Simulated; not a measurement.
Cell and atoms:

```yaml
crystal:
  lattice:
    - [-5.57524, -3.21886, 4.91903]
    - [5.57524, -3.21886, 4.91903]
    - [0.00000, 6.43773, 4.91903]
  atoms:
    - { symbol: La, position: [0.62799, 0.62799, 0.62799] }
    - { symbol: In, position: [0.14195, 0.14223, 0.64249] }
    - { symbol: In, position: [0.14223, 0.64249, 0.14195] }
    - { symbol: In, position: [0.64249, 0.14195, 0.14223] }
    - { symbol: In, position: [0.85605, 0.85605, 0.85605] }
    - { symbol: In, position: [0.35305, 0.35209, 0.86203] }
    - { symbol: In, position: [0.35209, 0.86203, 0.35305] }
    - { symbol: In, position: [0.86203, 0.35305, 0.35209] }
    - { symbol: In, position: [0.35646, 0.35646, 0.35646] }
    - { symbol: In, position: [0.86093, 0.85999, 0.35292] }
    - { symbol: In, position: [0.85999, 0.35292, 0.86093] }
    - { symbol: In, position: [0.35292, 0.86093, 0.85999] }
    - { symbol: In, position: [0.14260, 0.14260, 0.14260] }
    - { symbol: In, position: [0.64536, 0.64348, 0.13989] }
    - { symbol: In, position: [0.64348, 0.13989, 0.64536] }
    - { symbol: In, position: [0.13989, 0.64536, 0.64348] }
    - { symbol: O, position: [0.60272, 0.25590, 0.40266] }
    - { symbol: O, position: [0.10076, 0.74915, 0.39562] }
    - { symbol: O, position: [0.10344, 0.24807, 0.89883] }
    - { symbol: O, position: [0.59865, 0.75642, 0.90317] }
    - { symbol: O, position: [0.25590, 0.40266, 0.60272] }
    - { symbol: O, position: [0.75642, 0.90317, 0.59865] }
    - { symbol: O, position: [0.74915, 0.39562, 0.10076] }
    - { symbol: O, position: [0.24807, 0.89883, 0.10344] }
    - { symbol: O, position: [0.40266, 0.60272, 0.25590] }
    - { symbol: O, position: [0.89883, 0.10344, 0.24807] }
    - { symbol: O, position: [0.90317, 0.59865, 0.75642] }
    - { symbol: O, position: [0.39562, 0.10076, 0.74915] }
    - { symbol: O, position: [0.37673, 0.76826, 0.60037] }
    - { symbol: O, position: [0.89977, 0.25612, 0.60171] }
    - { symbol: O, position: [0.90126, 0.75400, 0.09792] }
    - { symbol: O, position: [0.39785, 0.24584, 0.10527] }
    - { symbol: O, position: [0.60037, 0.37673, 0.76826] }
    - { symbol: O, position: [0.09792, 0.90126, 0.75400] }
    - { symbol: O, position: [0.10527, 0.39785, 0.24584] }
    - { symbol: O, position: [0.60171, 0.89977, 0.25612] }
    - { symbol: O, position: [0.76826, 0.60037, 0.37673] }
    - { symbol: O, position: [0.24584, 0.10527, 0.39785] }
    - { symbol: O, position: [0.25612, 0.60171, 0.89977] }
    - { symbol: O, position: [0.75400, 0.09792, 0.90126] }
```

Question: What crystal do these data define?

Answer: Formula: LaIn$_{15}$O$_{24}$. The lattice is rhombohedral (trigonal R) and the space group R3 (No. 146). The cell comprises 1 formula unit: 1 La, 15 In, 24 O. Each La atom is coordinated by six O at 2.29 to 2.50 Å. Each In atom has six O at 2.12 to 2.35 Å around it. Numbers of contacts at bonding distance: O 4. The bonds build a three-dimensional framework.

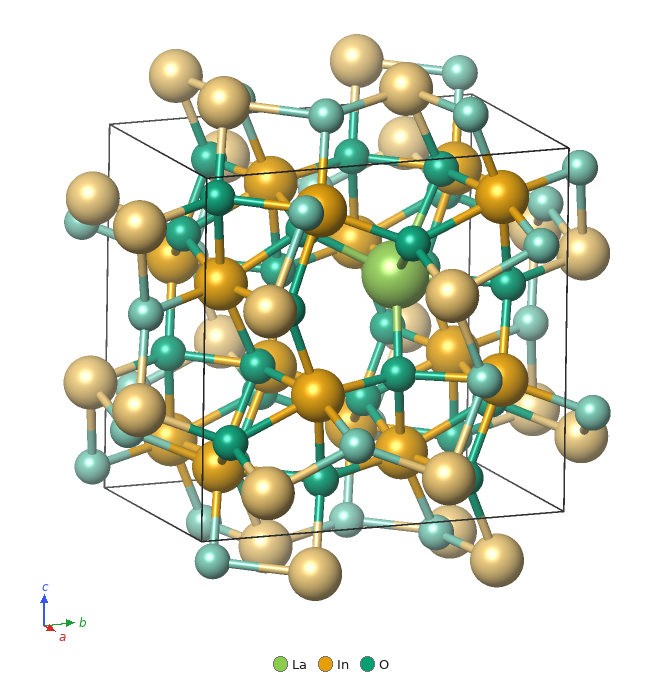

An orthographic ball-and-stick view of the structure, slightly off an axis. The simulation cell is drawn as a box. The first bonded neighbours in the surrounding cells are also shown, in fainter colours. Colours: lanthanum green, indium orange, oxygen teal.

Its origin is a structure listed in the Materials Project, repeated into a supercell with a point defect put in. The atoms were relaxed in a fixed cell with DFT PBE, scalar-relativistic, plane waves, PAW.

Timing: the PBE relaxation behind this (40 atoms in its input) took 55 s (wall time) on 8 threads of Arm Neoverse V1, with a peak memory of 1.5 GiB. The command was `dft run input.yaml --threads 8 --pin off --max-ram 16384MiB --backend cpu --events-out ev --progress --plain --runs-dir out`. The host was shared with other jobs. The program was a development build.
